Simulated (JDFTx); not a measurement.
# Energy of Ru along an even scaling of the cell

System: Ru (2 atoms in the cell).
Method: Kohn-Sham DFT of a periodic cell, r2SCAN, SG15-PBE-1.2, no spin polarisation (JDFTx 1.7.0 (patched build)).

The 7 runs differ only in the geometry, by an even scaling of the cell at fixed fractional positions. The structure derives from an entry of the Crystallography Open Database.

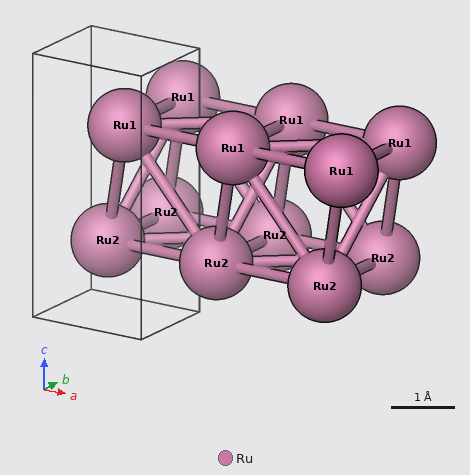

Figure 1. The structure of run 4 (ball-and-stick view of the cell of the calculation, repeated 3 × 2 × 1, seen slightly off an axis; atoms are numbered from 1 in the order of the input). An atom can appear more than once, as a periodic image.

### Input of run 4
```
lattice \
    5.1132209480    -2.5566104740     0.0000000000 \
    0.0000000000     4.4281792362     0.0000000000 \
    0.0000000000     0.0000000000     8.0916182930
coords-type Cartesian
ion Ru     2.5566104743     1.4760597453     6.0687137198 1
ion Ru    -0.0000000003     2.9521194910     2.0229045733 1

ion-species pseudo/Ru.upf
elec-cutoff 40 320
elec-ex-corr mgga-x-r2scan mgga-c-r2scan
kpoint-folding 6 6 3
elec-smearing Fermi 0.0018374661
elec-n-bands 23
electronic-SCF nIterations 100 energyDiffThreshold 1e-09
electronic-minimize nIterations 30 energyDiffThreshold 1e-7
forces-output-coords Cartesian

dump-name run.$VAR
dump End Ecomponents EigStats BandEigs Kpoints Forces Stress ElecDensity KEdensity
```

Command:
```bash
jdftx -c 1 -i Ru.in -o Ru.out
```

Lattice vectors (Å) and fractional positions of run 4:
```
   2.705800    0.000000    0.000000
  -1.352900    2.343292    0.000000
   0.000000    0.000000    4.281900
Ru  0.666667  0.333333  0.750000
Ru  0.333333  0.666667  0.250000
```

Run 6 differs from it as follows:
```diff
-    5.1132209480    -2.5566104740     0.0000000000 \
-    0.0000000000     4.4281792362     0.0000000000 \
-    0.0000000000     0.0000000000     8.0916182930
+    5.1805078874    -2.5902539436     0.0000000000 \
+    0.0000000000     4.4864514350     0.0000000000 \
+    0.0000000000     0.0000000000     8.1980991657
-ion Ru     2.5566104743     1.4760597453     6.0687137198 1
-ion Ru    -0.0000000003     2.9521194910     2.0229045733 1
+ion Ru     2.5902539440     1.4954838115     6.1485743743 1
+ion Ru    -0.0000000002     2.9909676235     2.0495247914 1
```

### Results, with one run withheld

```tsv
run	volume per atom (Å³)	free energy per atom, from the lowest run given (meV)	pressure (GPa)
1	12.760	41.39	20.68
2	13.032	13.96	11.84
3	13.303	0.68	3.96
4	13.575	0.00	−3.05
5	13.846	10.53	−9.28
6	14.118	?	?
7	14.389	60.36	−19.74
```

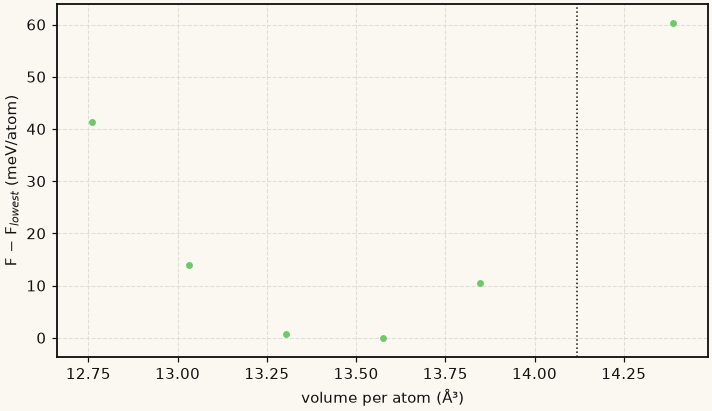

Figure 2. Free energy per atom of the runs given; the dotted line marks run 6.

Fit the runs given and predict run 6.

A cubic polynomial in V^(−2/3) (the Birch–Murnaghan form), fitted to the 6 runs given, misses them by at most 0.02 meV per atom. With x = V^(−2/3) − 0.17667 Å⁻², it reads F = −1.1367 − 240.75 x + 1.041e+06 x² + 2.2562e+06 x³ (meV per atom). At run 6 it gives 31.05 meV per atom, and the run itself gives 31.02. The slope of the fit gives a pressure −dF/dV of −14.82 GPa there, and the run prints −14.82 GPa. The fit has its minimum at 13.453 Å³ per atom, where V d²F/dV² gives 345 GPa. Cell shape and fractional positions are held, so this is the stiffness under even scaling; the relaxed bulk modulus wasn't computed.

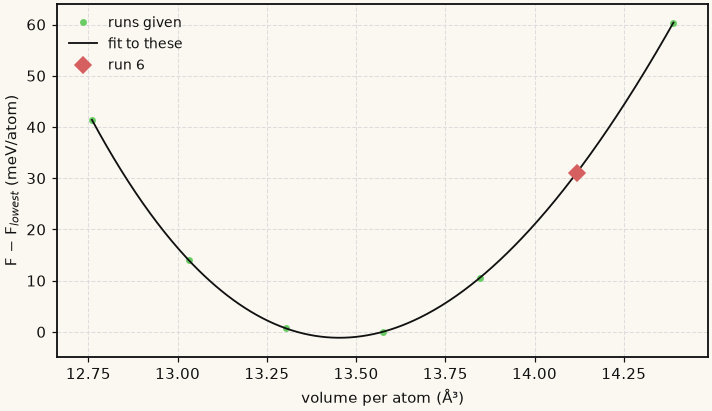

Figure 3. The fit and the withheld run.

### Some lines of the output (run 6)
```
[...]
unit cell volume = 190.541
     Etot =     -188.6312425806798103
        F =     -188.6316670731175691
	HOMO-LUMO gap: +0.004321
	Optical gap  : +0.014100 at state 3 ( [ +0.000000 +0.166667 +0.333333 ] spin 0 )
```

Notes: Points of doubt noted for this run: coarse mesh; metagga forces on grid. The k-point mesh may be coarse for a cell of this size, so the results may not be converged.

Cost: 7 timed runs behind this (r2SCAN equation of state; inputs of 2 atoms) needed 68 s to 2.2 min of wall time each (median 87 s), on one thread of AMD EPYC 7R43 (Zen 3). The hosts were shared, so the times are rough.
